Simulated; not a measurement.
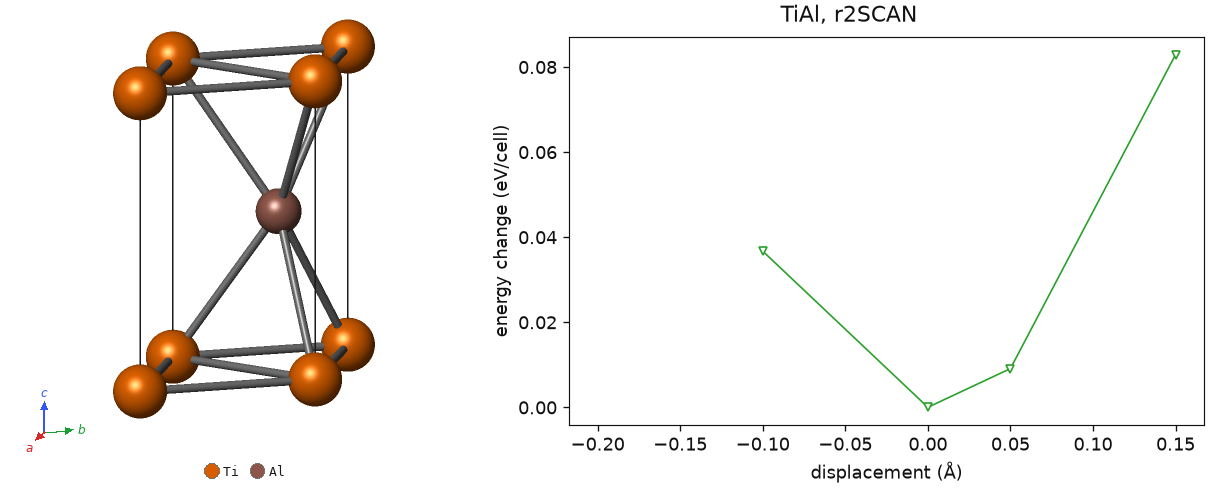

The figure shows the energy change against displacement for TiAl, space group P-6m2 (No. 187). The cell is drawn beside the plot.

Starting cell:
```
CELL_PARAMETERS angstrom
2.86726 0.00000 0.00000
-1.43363 2.48312 0.00000
0.00000 0.00000 4.67808
ATOMIC_POSITIONS crystal
Ti 0.00000 0.00000 0.00000
Al 0.33333 0.66667 0.50000
```

How it was computed, with an electronic-structure code: all atoms of one element of a crystal moved along a line, all else fixed, by plane-wave density functional theory with PAW datasets, free energies less that of the undisturbed cell; scalar-relativistic. Level: r2SCAN, no spin polarisation.

wave cutoff 500 eV; k mesh 21×21×10; occupations Gaussian; smearing width 0.15 eV; k shift (0, 0, 0) (mesh steps); start as given; moved element Ti; direction (0, 0, 1) (Cartesian unit vector).

The point at displacement −0.20 Å is left out of the plot. What does the calculation give there?

| displacement (Å) | energy change (eV/cell) |
| --- | --- |
| −0.20 | 0.1483 |

Note: reference crystal is not relaxed.

Run times: 5 of the runs behind this (r2SCAN single point; inputs of 2 atoms) took 20 to 41 s of wall time each (median 22 s), on one thread of Intel Xeon at 2.5 GHz (Skylake/Cascade Lake), where recorded. Some hosts were shared, so the times are rough. The program was a development build.
